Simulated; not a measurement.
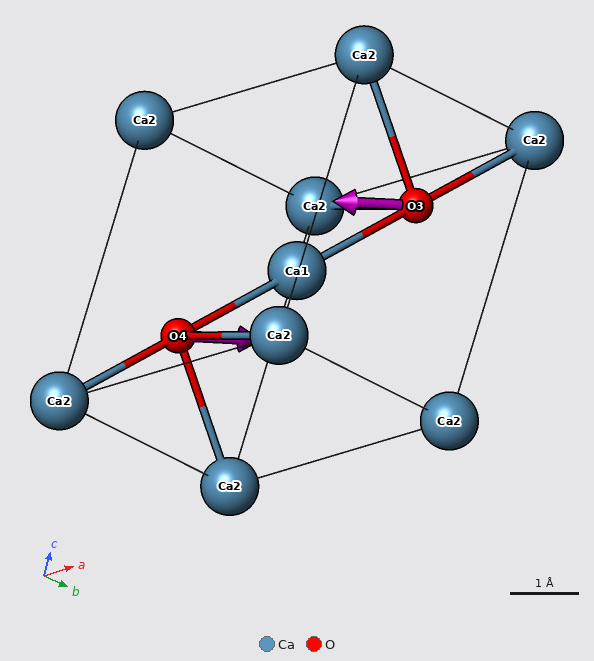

Lattice vibrations of crystalline CaO, space group Fm-3m (No. 225), at the zone centre of a doubled cell. The levels lie at 147 (×2), 213 (×3), 258 (×2), 343, 429 cm⁻¹. One mode is drawn. The purple arrows are the displacements of the atoms (eigenvector over the root of the mass), of arbitrary overall length and sign. The picture is a ball-and-stick view of the cell of the calculation, seen from a free direction.

All numbers below come from DFT PBEsol, scalar-relativistic, plane waves, PAW. (plane-wave cutoff 420 eV; k-point mesh 9 × 9 × 8; occupations gaussian; smearing width 0.05 eV; no spin polarisation)

Frequencies are those without the non-analytic (LO–TO) term.

To which level does it belong?

The level at 258 cm⁻¹. This is a doubly degenerate mode (one member of the set is drawn), level 3 of 5, counted from below (the three translations aside). The Ca atoms stay at rest; all motion is along [1 1 0] of the drawn cell; atoms of one kind move against one another, with no net shift of their sublattice; it stretches the shortest Ca–O bonds (2.45 Å). It changes sign from one half of the doubled cell to the other: it belongs to the zone boundary, q = (0, 0, 1/2) in the reciprocal vectors of the undoubled cell.

Timing: the PBEsol phonon run behind this took 1.8 min on 2 threads (processor not recorded). The command was `dft run input.yaml --threads 2 --pin off --max-ram 2560MiB --backend cpu --events-out ev --progress --plain --runs-dir out`. The program was a development build.
